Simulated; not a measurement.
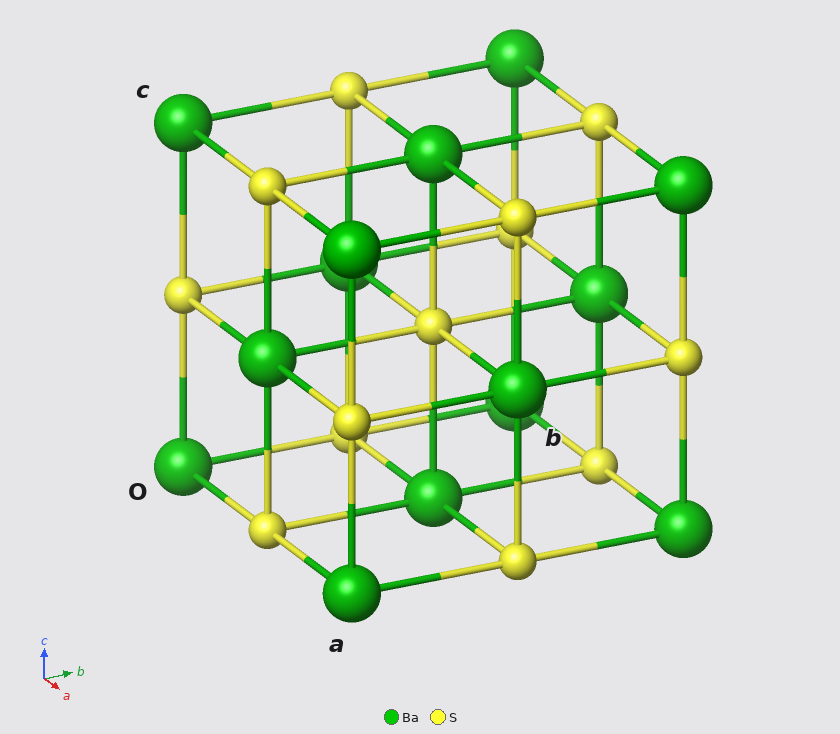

For BaS, the input geometry of an electronic-structure calculation (not necessarily at equilibrium): one unit cell is drawn above. All values are computed from the atomic coordinates in the standard setting (tolerance 0.002 Å).

```yaml
crystal:
  lattice:
    - [6.42852, 0.00000, 0.00000]
    - [0.00000, 6.42852, 0.00000]
    - [0.00000, 0.00000, 6.42852]
  atoms:
    - { symbol: Ba, position: [0.00000, 0.00000, 0.00000] }
    - { symbol: S, position: [0.50000, 0.00000, 0.00000] }
    - { symbol: Ba, position: [0.00000, 0.50000, 0.50000] }
    - { symbol: S, position: [0.50000, 0.50000, 0.50000] }
    - { symbol: Ba, position: [0.50000, 0.00000, 0.50000] }
    - { symbol: S, position: [0.00000, 0.00000, 0.50000] }
    - { symbol: Ba, position: [0.50000, 0.50000, 0.00000] }
    - { symbol: S, position: [0.00000, 0.50000, 0.00000] }
```

What is its point group?

m-3m (Oh), order 48, cubic system: three fourfold axes, four threefold axes, six twofold axes, nine mirror planes, an inversion centre.

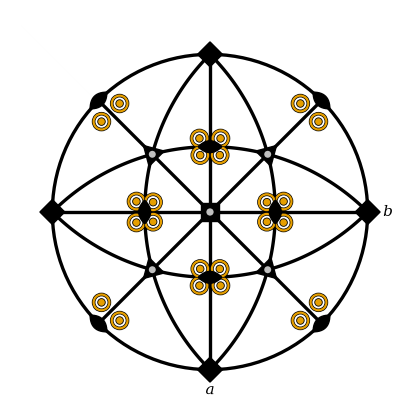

Stereographic projection: filled dots lie in the upper hemisphere, open rings in the lower; heavy lines are mirror planes (a heavy rim: a mirror in the plane of the page); lens, triangle, square and hexagon are 2-, 3-, 4- and 6-fold axes, a lens in an open square is −4, a triangle in an open hexagon −6; thin dashed diameters join the ends of axes that lie in the page; a small open circle marks inversion. The poles are one general form. The c axis points at the viewer.

What does this class allow?

Class m-3m is centrosymmetric, so neither piezoelectric nor pyroelectric; it is not chiral. Its Laue class is m-3m.

A run of the PBE single point behind this (32 atoms in its input) needed 7.5 s of wall time on 4 threads of Intel Xeon Platinum 8375C (Ice Lake), with a peak memory of 2.1 GiB. Command: `dft run input.yaml --threads 4 --pin off --max-ram 6144MiB --backend cpu --events-out ev --progress --plain --runs-dir out`. The host was shared with other jobs. The program was a development build.
